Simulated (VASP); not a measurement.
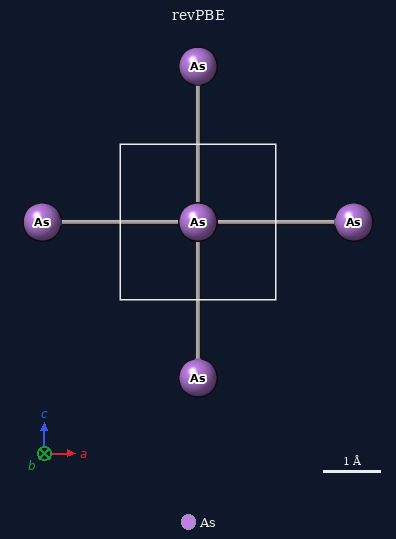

Solid As (set up in Pm-3m), relaxed (cell and atoms) with several functionals. The picture shows the result with revPBE. A ball-and-stick model of the cell of the calculation, seen along the b axis.

Computed with VASP 6.6.1: VASP PAW PBE potentials, recommended; VASP PAW LDA potentials, recommended (each functional with its own set). Settings: plane-wave cutoff 600 eV; k-point mesh 10 × 10 × 10; occupations fermi-dirac; smearing width 0.05 eV; no spin polarisation.

```
 functional  volume (Å³/atom)  a (Å)
     revPBE            20.598  2.741
rev-vdW-DF2            20.207  2.724
       SCAN            19.468  2.690
 optB88-vdW            20.705  2.746
     r2SCAN            19.717  2.702
        PBE            20.312  2.728
       AM05            19.375  2.686
        LDA            19.135  2.675
  vdW-DF-cx            19.832  2.707
       PW91            20.404  2.733
       RPBE            20.715  2.746
       BLYP                 ?      ?
     PBEsol            19.484  2.691
```

**Fill in the missing row.**

With BLYP the volume is the largest of the series, above RPBE (20.715). The calculation gives 22.056 Å³/atom (a = 2.804 Å). In order of volume: LDA < AM05 < SCAN < PBEsol < r2SCAN < vdW-DF-cx < rev-vdW-DF2 < PBE < PW91 < revPBE < optB88-vdW ≈ RPBE < BLYP; the spread is 15.3 %.

Timing: 13 timed runs behind this took 9.6 to 84 s of wall time each (median 16 s), on one MPI rank of Intel Xeon Platinum 8259CL (Skylake/Cascade Lake). Of these: PBEsol cell relaxation, 9.6 s; RPBE cell relaxation, 14 s; vdW-DF-cx cell relaxation, 43 s; SCAN cell relaxation, 84 s. The times give a sense of scale, and aren't a controlled comparison. The hosts were shared with other jobs, which can slow a run.
